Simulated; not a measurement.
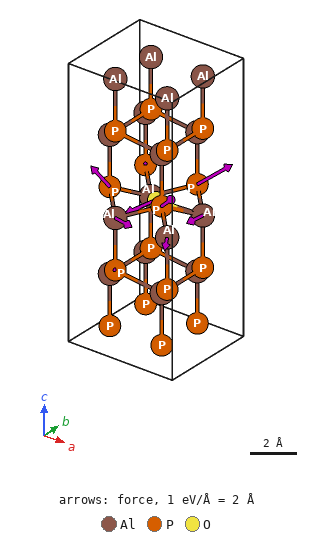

Starting geometry of a defect cell of composition Al16P16O with the computed forces as purple arrows. The picture is a ball-and-stick view of the cell of the calculation (origin shifted), seen slightly off an axis.

Case: O interstitial, charge +0, atoms relaxed.

All numbers below come from DFT PBEsol, scalar-relativistic, plane waves, PAW. (plane-wave cutoff 420 eV; k-point mesh 2 × 2 × 2; occupations gaussian; smearing width 0.02 eV; no spin polarisation; atoms relaxed in a fixed cell; force threshold 0.02 eV/Å; at most 60 steps)

Is this structure relaxed? If not, where do the atoms go?

It isn't relaxed: the largest force vector, on a P atom, is 0.99 eV/Å. The final displacements follow the starting forces only in part (cosine between the two patterns 0.39). The atom that moves furthest is the O atom (1.07 Å roughly along [−1 −1 0]). Largest moves by element: O 1.07 Å, Al 0.44 Å, P 0.40 Å. The cell doesn't change. Among the contacts that change: Al–O 2.287 → 3.271 Å, O–P 2.272 → 3.107 Å, Al–P 2.367 → 3.040 Å, O–P 2.250 → 2.896 Å. New near contacts form: O–P (2.24 → 1.63 Å). Near contacts open: Al–O (2.29 → 3.27 Å). Among the angles between lasting bonds that change: P–Al–O 148.8° → 111.3°, P–Al–O 58.2° → 88.8°, P–Al–P 109.4° → 88.1°. Over 14 accepted moves (16 points after the start) the energy falls by 2.553 eV per cell of the calculation. Largest force component: 0.83 eV/Å at the start, 0.018 eV/Å at the end. The line search rejected the trial step at point 13 of the run, counted from 0. 1 step only repeated the SCF at the same geometry. Cost: 2.1 min on 4 threads of Intel(R) Xeon(R) Platinum 8488C (Sapphire Rapids), with other jobs on the host, peak memory 2 GiB.

Limits of the set-up: the periodic images lie only 7.7 Å apart, so the values are limited by the cell's size.
